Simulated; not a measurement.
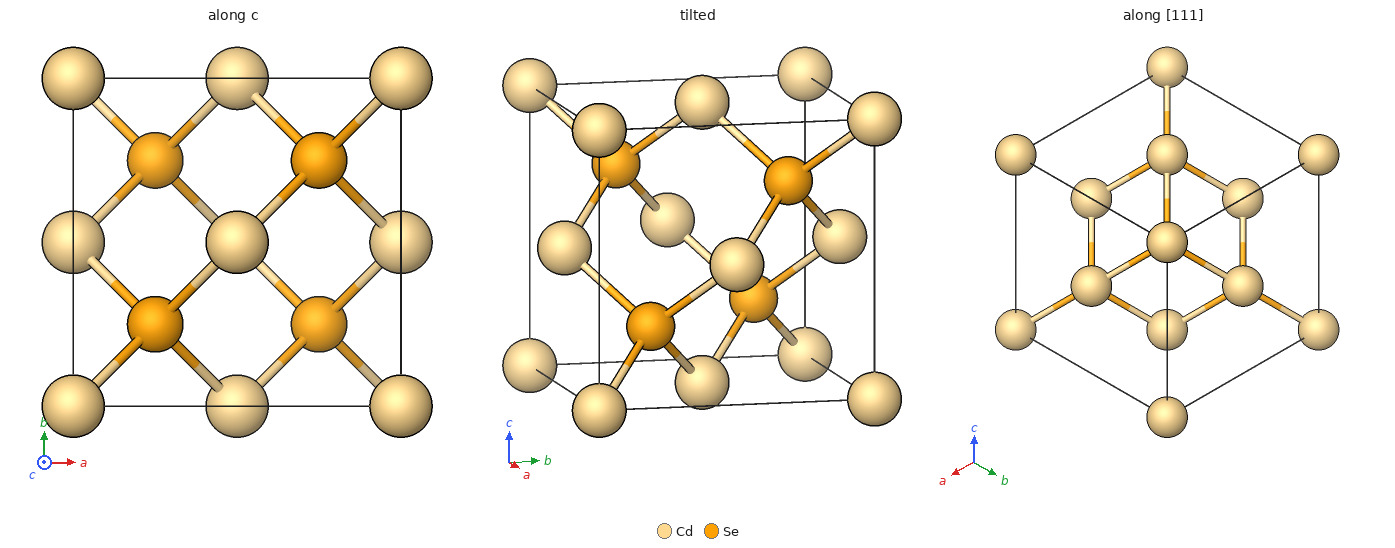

Structure drawing (ball-and-stick), viewed along the c axis, slightly off an axis and along [111]. Lines trace the edges of the conventional unit cell.

In words:

The formula is CdSe. It is face-centred cubic, space group F-43m (No. 216). This arrangement goes by the name zinc blende (sphalerite type). The cell comprises 4 formula units: 4 Cd, 4 Se. Each Cd atom is coordinated by four Se in a tetrahedral arrangement. The neighbours of Se are four Cd in a tetrahedral arrangement. The bonds build a three-dimensional framework.

Provenance: a structure listed in the Materials Project. The cell was then strained or its atoms displaced on purpose. A calculation with the program used it as input.

Cost: the run behind this (2 atoms in its input) needed 22 s (wall time) on one thread of Arm Neoverse V1, with a peak memory of 0.29 GiB. The host was shared with other jobs. The program was a development build.
